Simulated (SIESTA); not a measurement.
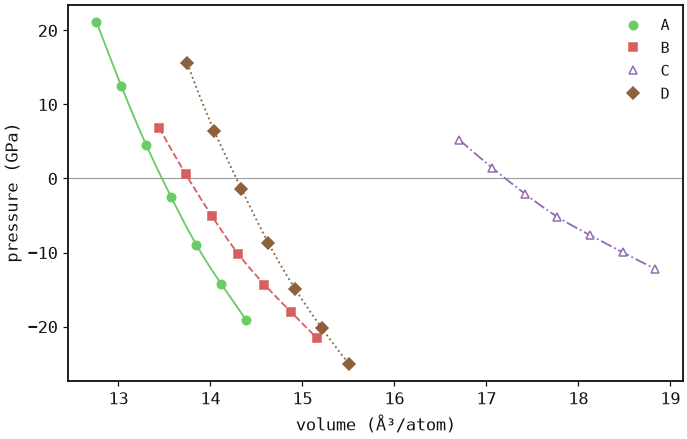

The picture above shows the pressure against volume, with one curve for each element, for Au, Ir, Rh and Ru (all in space group P6_3/mmc (No. 194)). The labels are replaced by letters.

Calculation (SIESTA 5.4.2): DFT in numerical atomic orbitals with pseudopotentials, no spin polarisation; energies at scaled volumes of the given cell, shape and fractions fixed, counted from the fit's minimum, third-order Birch-Murnaghan fit. Level: PBEsol.

k mesh 11×11×6; occupations Fermi–Dirac; smearing width 0.05 eV; potentials PseudoDojo 0.4 standard, converted to PSML, two zetas on semicore shells.

Q: Which letter stands for which compound?

A: A: Ru; B: Rh; C: Au; D: Ir.

Keep in mind: mulliken charges mean little with such far-reaching orbitals; potentials made for another functional (Ir); short basis over semicore shells (Au, Ir); spin-orbit coupling left out, heavy elements (Au); valence orbitals made in semicore potential (Ir); the atomic fractions, and in a volume scan the shape, are frozen while scaling, which makes layered, chain and framework solids too stiff.

Timing: 4 timed runs behind this (PBEsol equation of state; inputs of 2 atoms) took 3.3 to 20 min of wall time each, on one thread of various AMD EPYC, Arm Neoverse and Intel Xeon processors. The hosts were shared with other jobs.
